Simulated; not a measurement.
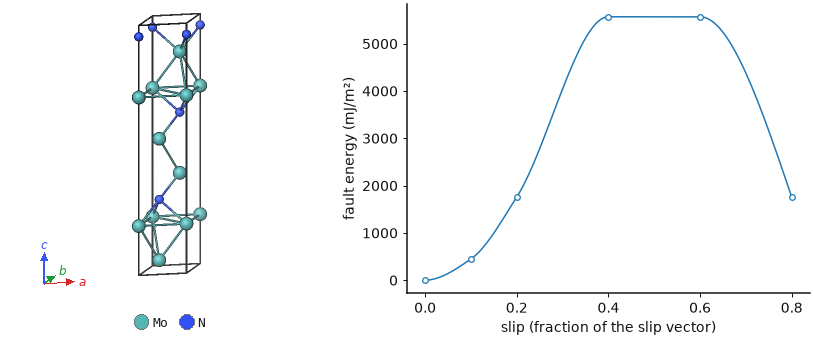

The picture above shows the fault energy against slip for Mo₂N, space group R-3m (No. 166). The cell is drawn beside the plot.

Starting cell:
```xyz
9
Lattice="-1.4403 -2.4946 0.0000 1.4403 -2.4946 0.0000 0.0000 0.0000 14.9725" Properties=species:S:1:pos:R:3 pbc="T T T"
Mo   -1.4403   -2.4946    2.9583
Mo    0.0000   -1.6631    7.9491
Mo    0.0000   -3.3262   12.9400
Mo    0.0000   -4.9893   10.6592
Mo    0.0000   -1.6631    0.6775
Mo    0.0000   -3.3262    5.6683
N     0.0000   -4.9893   14.2950
N     0.0000   -1.6631    4.3133
N     0.0000   -3.3262    9.3042
```

Method: rigid slide of a crystal across a plane by tilting cell vector c, one fault a cell, unrelaxed, by plane-wave density functional theory with PAW datasets, free energies less that of the undisturbed cell; scalar-relativistic. Level: r2SCAN, no spin polarisation.

```tsv
setting	value
wave cutoff	500 eV
k mesh	18×18×3
occupations	Gaussian
smearing width	0.15 eV
k shift	(0, 0, 0) (mesh steps)
start	relaxed
height of the cut	0 (fraction of cell vector c)
slip vector	(1, 0) (multiples of cell vectors a and b)
```

The points at slip 0.6 and 0.8 follow from computed ones by symmetry.

From this curve and the settings, what does the calculation give for the shear traction at the same points?

The shear traction goes from 0 GPa at slip 0.0 to −59 GPa at 0.8, not monotonically, with a high of 59 GPa at 0.2.

| slip (fraction of the slip vector) | shear traction (GPa) |
| --- | --- |
| 0.0 | 0 |
| 0.1 | 31 |
| 0.2 | 59 |
| 0.4 | 52 |
| 0.6 | −52 |
| 0.8 | −59 |

Caveats: no spin polarisation, a magnetic state may lie lower.

Timing: 4 of the runs behind this (r2SCAN single point; inputs of 9 atoms) took 20 s to 2.3 min of wall time each, on 2 threads of Intel Xeon 6975P-C (Granite Rapids). Launch command: `dft run input.yaml --threads 2 --pin off --max-ram 5120MiB --backend cpu --events-out ev --progress --plain --runs-dir out`. The hosts were shared, and the program was a development build.
